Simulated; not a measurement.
Run report: Ta5N6, band-structure calculation (part 2 of 2)

Continued. System: Ta5N6 (P6₃/mcm, 22 atoms in the cell). Method: DFT r2SCAN, scalar-relativistic, plane waves, PAW, no spin polarisation; cutoff 500 eV, 12×12×4 k-mesh, Gaussian smearing of 0.1 eV. The structure derives from an entry of the Crystallography Open Database.

Geometry of the input (Å; fractional positions):
```
5.1852  0.0000  0.0000
-2.5926  4.4905  0.0000
0.0000  0.0000  10.4205
Ta 0.3333  0.6667  0.0000
Ta 0.6667  0.3333  0.5000
Ta 0.6667  0.3333  0.0000
Ta 0.3333  0.6667  0.5000
Ta 0.3240  0.0000  0.2500
Ta 0.3240  0.3240  0.7500
Ta 0.0000  0.3240  0.2500
Ta 0.6760  0.0000  0.7500
Ta 0.6760  0.6760  0.2500
Ta -0.0000  0.6760  0.7500
N  0.3414  0.0000  0.6215
N  0.3414  0.3414  0.1215
N  -0.0000  0.3414  0.6215
N  0.6586  0.0000  0.1215
N  0.6586  0.6586  0.6215
N  -0.0000  0.6586  0.1215
N  -0.0000  0.6586  0.3785
N  0.6586  0.6586  0.8785
N  0.6586  0.0000  0.3785
N  -0.0000  0.3414  0.8785
N  0.3414  0.3414  0.3785
N  0.3414  0.0000  0.8785
```

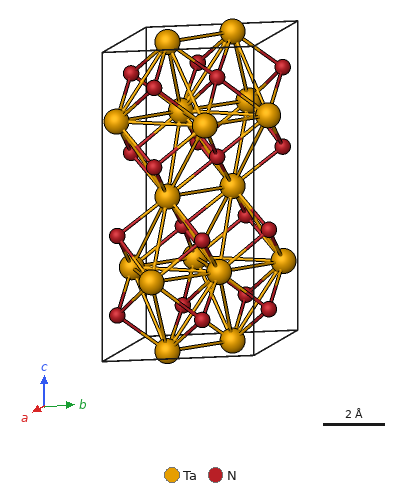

**Figure 1.** The input geometry (ball-and-stick view of the cell of the calculation, seen slightly off an axis). An atom can appear more than once, as a periodic image.

## The program's output, continued
```
  k-point 1: bands = ["-52.8479", "-52.8475", "-52.7990", "-52.7990", "-52.0340", "-52.0336", "-51.9585", "-51.9585", "-51.9585", "-51.9585", "-19.0159", "-18.9797", "-18.9797", "-18.9766", "-18.9766", "-18.9376", "-18.7908", "-18.7490", "-18.5513", "-18.5513", "-18.5506", "-18.5506", "-18.2071", "-18.2071", "-18.2027", "-18.2027", "-18.1523", "-18.1472", "-18.1071", "-18.0742", "-18.0271", "-18.0199", "-17.9168", "-17.9168", "-17.9098", "-17.9098", "-17.5145", "-17.5145", "-17.5143", "-17.5143", "-0.2270", "0.4421", "1.5839", "1.6550", "1.6550", "1.7989", "1.7989", "2.1538", "2.1538", "2.2777", "2.2777", "2.5493", "9.2108", "9.8722", "10.5860", "10.6400", "10.6923", "10.6923", "11.1207", "11.1965", "11.1965", "11.6108", "11.7620", "11.7620", "11.8311", "11.8514", "11.8514", "12.3627", "12.3627", "12.4356", "12.4356", "12.7889", "12.8356", "12.8356", "12.9155", "12.9155", "12.9720", "12.9823", "13.7667", "13.9468", "13.9468", "14.0338", "14.0338", "14.8687", "14.8687", "14.9759", "14.9759", "15.3122", "17.3697", "17.8948", "18.0491", "18.1916", "18.3288", "18.4679", "18.4679", "18.8615", "19.6376", "19.6376", "19.9986", "19.9986", "20.0615", "20.2175", "20.5239", "20.5239", "20.5846", "20.5846", "20.8058", "20.8058", "20.9173", "21.1770", "21.1770", "21.4368", "21.5031", "21.5031", "21.7796", "21.7796", "22.3257", "22.3297", "22.4030", "22.4030", "23.4218", "23.6438", "23.7420", "23.7420", "23.9388", "23.9388", "24.2165", "24.2165", "24.2359", "24.3371", "24.3371", "24.3854", "25.2139", "25.2139", "25.7817", "25.9465", "25.9465", "26.1775", "26.1775", "26.1821", "26.4708", "26.4708", "28.6662", "29.3198", "29.4889", "29.4889", "30.1178", "30.2649", "30.2649", "30.2711"]
  k-point 2: bands = ["-52.8477", "-52.8477", "-52.7990", "-52.7990", "-52.0338", "-52.0338", "-51.9585", "-51.9585", "-51.9585", "-51.9585", "-18.9788", "-18.9788", "-18.9783", "-18.9783", "-18.9783", "-18.9783", "-18.7706", "-18.7706", "-18.5505", "-18.5505", "-18.5505", "-18.5505", "-18.2056", "-18.2056", "-18.2056", "-18.2056", "-18.1483", "-18.1483", "-18.0630", "-18.0630", "-18.0500", "-18.0500", "-17.9130", "-17.9130", "-17.9130", "-17.9130", "-17.5144", "-17.5144", "-17.5144", "-17.5144", "0.0358", "0.0358", "1.7177", "1.7177", "1.7177", "1.7177", "2.1304", "2.1304", "2.2250", "2.2250", "2.2250", "2.2250", "9.8059", "9.8059", "10.1541", "10.1541", "10.9057", "10.9057", "10.9057", "10.9057", "11.3200", "11.3200", "11.8222", "11.8222", "11.8222", "11.8222", "12.3821", "12.3821", "12.5658", "12.5658", "12.5658", "12.5658", "12.6720", "12.6720", "12.6720", "12.6720", "13.3719", "13.3719", "14.1469", "14.1469", "14.1469", "14.1469", "14.1995", "14.1995", "14.8092", "14.8092", "14.8092", "14.8092", "17.7398", "17.7398", "18.1801", "18.1801", "18.5001", "18.5001", "19.0288", "19.0288", "19.0288", "19.0288", "20.1936", "20.1936", "20.2492", "20.2492", "20.2492", "20.2492", "20.5577", "20.5577", "20.5577", "20.5577", "21.1747", "21.1747", "21.3588", "21.3588", "21.3588", "21.3588", "22.2813", "22.2813", "22.2813", "22.2813", "22.3235", "22.3235", "23.8129", "23.8129", "23.8225", "23.8225", "23.8225", "23.8225", "24.0203", "24.0203", "24.3488", "24.3488", "24.3488", "24.3488", "25.6068", "25.6068", "25.6068", "25.6068", "25.9288", "25.9288", "26.1774", "26.1774", "26.1774", "26.1774", "29.0197", "29.0197", "29.7984", "29.7984", "29.7984", "29.7984", "30.3262", "30.3262"]
  k-point 56: bands = ["-52.8234", "-52.8234", "-52.8234", "-52.8234", "-51.9930", "-51.9930", "-51.9791", "-51.9791", "-51.9791", "-51.9791", "-19.0348", "-19.0348", "-18.8812", "-18.8812", "-18.8812", "-18.8812", "-18.7645", "-18.7645", "-18.7645", "-18.7645", "-18.4866", "-18.4866", "-18.2190", "-18.2190", "-18.2024", "-18.2024", "-18.2024", "-18.2024", "-17.9994", "-17.9994", "-17.9498", "-17.9498", "-17.9498", "-17.9498", "-17.7133", "-17.7133", "-17.6477", "-17.6477", "-17.6477", "-17.6477", "1.2868", "1.2868", "1.2918", "1.2918", "1.2918", "1.2918", "1.9561", "1.9561", "1.9561", "1.9561", "2.1405", "2.1405", "10.3015", "10.3015", "10.3015", "10.3015", "10.6292", "10.6292", "11.3232", "11.3232", "11.3232", "11.3232", "11.3889", "11.3889", "12.0066", "12.0066", "12.0066", "12.0066", "12.1286", "12.1286", "12.3629", "12.3629", "13.2833", "13.2833", "13.2833", "13.2833", "13.9517", "13.9517", "14.0958", "14.0958", "14.0958", "14.0958", "14.1121", "14.1121", "14.5946", "14.5946", "14.5946", "14.5946", "16.5311", "16.5311", "16.6015", "16.6015", "16.6015", "16.6015", "19.2173", "19.2173", "19.2173", "19.2173", "19.5664", "19.5664", "20.9269", "20.9269", "21.3036", "21.3036", "21.3036", "21.3036", "21.6561", "21.6561", "21.9376", "21.9376", "21.9376", "21.9376", "22.1994", "22.1994", "22.5141", "22.5141", "22.5141", "22.5141", "22.8195", "22.8195", "23.1741", "23.1741", "23.1741", "23.1741", "23.1952", "23.1952", "23.6701", "23.6701", "23.6701", "23.6701", "24.7900", "24.7900", "25.6031", "25.6031", "25.6031", "25.6031", "26.4251", "26.4251", "27.3672", "27.3672", "27.3672", "27.3672", "27.4505", "27.4505", "28.9066", "28.9066", "29.5906", "29.5906", "29.5906", "29.5906"]
--- Löwdin populations: 22 sites ---
  site symbol       q [e]
     0     Ta     11.8628
     1     Ta     11.8628
     2     Ta     11.8628
     3     Ta     11.8628
     4     Ta     12.1342
     5     Ta     12.1342
     6     Ta     12.1342
     7     Ta     12.1342
     8     Ta     12.1342
     9     Ta     12.1342
    10      N      5.7397
    11      N      5.7397
    12      N      5.7397
    13      N      5.7397
    14      N      5.7397
    15      N      5.7397
    16      N      5.7397
    17      N      5.7397
    18      N      5.7397
    19      N      5.7397
    20      N      5.7397
    21      N      5.7397
  spilling = 0.004568 (of n_electrons = 190.000000)
```

## File populations.tsv
```
# site	symbol	l	j	q
# orbitals = lowdin
# n_electrons = 190.000000
# spilling = 0.004568
0	Ta	0_5S	-	1.951987
0	Ta	0_6S	-	0.487173
0	Ta	1_5P	-	5.983660
0	Ta	2_5D	-	3.440008
1	Ta	0_5S	-	1.951987
1	Ta	0_6S	-	0.487173
1	Ta	1_5P	-	5.983660
1	Ta	2_5D	-	3.440008
2	Ta	0_5S	-	1.951987
2	Ta	0_6S	-	0.487173
2	Ta	1_5P	-	5.983660
2	Ta	2_5D	-	3.440008
3	Ta	0_5S	-	1.951987
3	Ta	0_6S	-	0.487173
3	Ta	1_5P	-	5.983660
3	Ta	2_5D	-	3.440008
4	Ta	0_5S	-	1.953250
4	Ta	0_6S	-	0.493167
4	Ta	1_5P	-	5.985233
4	Ta	2_5D	-	3.702500
5	Ta	0_5S	-	1.953250
5	Ta	0_6S	-	0.493167
5	Ta	1_5P	-	5.985233
5	Ta	2_5D	-	3.702500
6	Ta	0_5S	-	1.953250
6	Ta	0_6S	-	0.493167
6	Ta	1_5P	-	5.985233
6	Ta	2_5D	-	3.702500
7	Ta	0_5S	-	1.953250
7	Ta	0_6S	-	0.493167
7	Ta	1_5P	-	5.985233
7	Ta	2_5D	-	3.702500
8	Ta	0_5S	-	1.953250
8	Ta	0_6S	-	0.493167
8	Ta	1_5P	-	5.985233
8	Ta	2_5D	-	3.702500
9	Ta	0_5S	-	1.953250
9	Ta	0_6S	-	0.493167
9	Ta	1_5P	-	5.985233
9	Ta	2_5D	-	3.702500
10	N	0_2S	-	1.508293
10	N	1_2P	-	4.231369
11	N	0_2S	-	1.508293
11	N	1_2P	-	4.231369
12	N	0_2S	-	1.508293
12	N	1_2P	-	4.231369
13	N	0_2S	-	1.508293
13	N	1_2P	-	4.231369
14	N	0_2S	-	1.508293
14	N	1_2P	-	4.231369
15	N	0_2S	-	1.508293
15	N	1_2P	-	4.231369
16	N	0_2S	-	1.508293
16	N	1_2P	-	4.231369
17	N	0_2S	-	1.508293
17	N	1_2P	-	4.231369
18	N	0_2S	-	1.508293
18	N	1_2P	-	4.231369
19	N	0_2S	-	1.508293
19	N	1_2P	-	4.231369
20	N	0_2S	-	1.508293
20	N	1_2P	-	4.231369
21	N	0_2S	-	1.508293
21	N	1_2P	-	4.231369
```

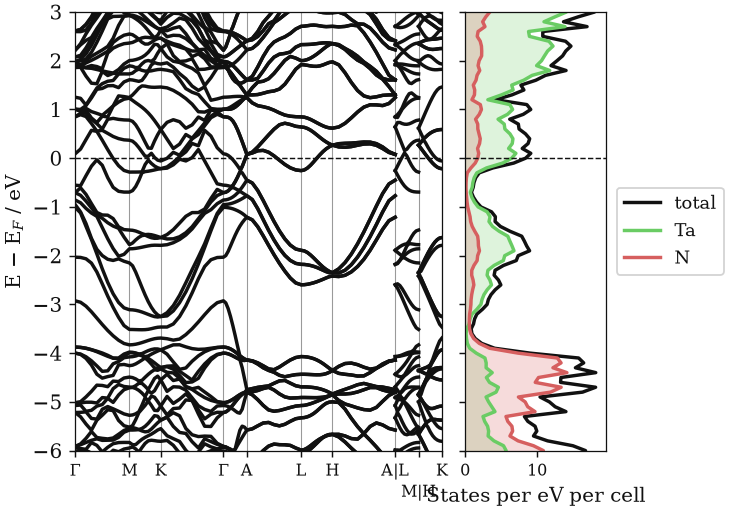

**Figure 2.** Band structure along Γ–M–K–Γ–A–L–H–A|L–M|H–K and density of states (projected on Löwdin-orthogonalised atomic shells), with energies from the Fermi level. Bands cross the Fermi level: a metal at this level of theory.

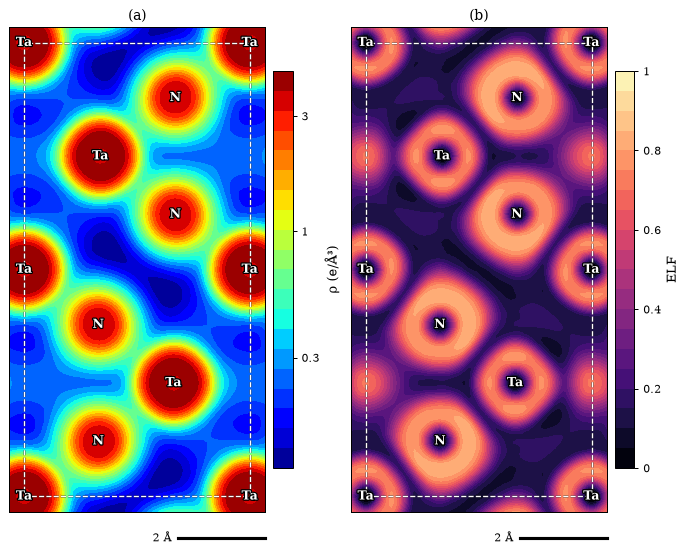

**Figure 3.** (a) valence pseudo-density; (b) ELF on the (100) plane of the conventional cell. Ta–N (2.13 Å): ρ is about 0.66 e/Å³ halfway; the ELF is about 0.20 at the midpoint (no shared pair; the contact is polar). Ta–N (2.19 Å): the density is about 0.58 e/Å³ at the midpoint; the ELF is about 0.20 at the midpoint; a polar contact without a shared pair, in a metal. Ta–Ta (3.14 Å): ρ is about 0.22 e/Å³ halfway; the ELF is about 0.15 at the midpoint; no localised pair between them. Away from the nuclei the density in this plane falls to 0.1 e/Å³ at its lowest. The strong features right at Ta lie inside the PAW spheres (semicore, d or f shells) and say nothing about bonding. The plotted fields are those of the smooth pseudo-waves, so they aren't physical inside the PAW spheres.

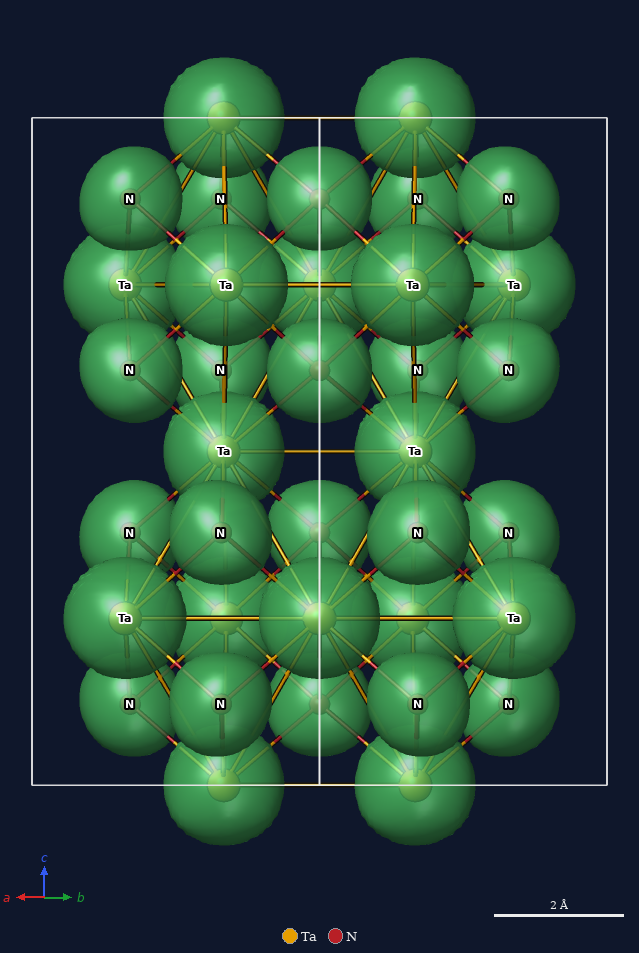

**Figure 4.** Isosurface of the valence electron density at 0.8 e/Å³ (green), seen along [110]. Sticks mark near contacts. The outline is the cell set on symmetry axes. At this value the density breaks into separate islands; it holds about 70 % of the electrons treated as valence (semicore included). It is pinched off along the Ta–N (2.13 Å), Ta–Ta (2.91 Å), Ta–N (2.19 Å) and Ta–Ta (2.99 Å) contacts. On the grid the lowest density along these lines, outside the cores, is 0.65 e/Å³ (Ta–N, 2.13 Å), 0.31 e/Å³ (Ta–Ta, 2.91 Å), 0.58 e/Å³ (Ta–N, 2.19 Å) and 0.27 e/Å³ (Ta–Ta, 2.99 Å).

The r2SCAN single point behind this (22 atoms in its input) needed 2 min on 4 threads of Intel Xeon 6975P-C (Granite Rapids), with a peak memory of 4.5 GiB. Launch command: `dft run input.yaml --threads 4 --pin off --max-ram 10240MiB --backend cpu --events-out ev --progress --plain --runs-dir out`. The host was shared, and the program was a development build.
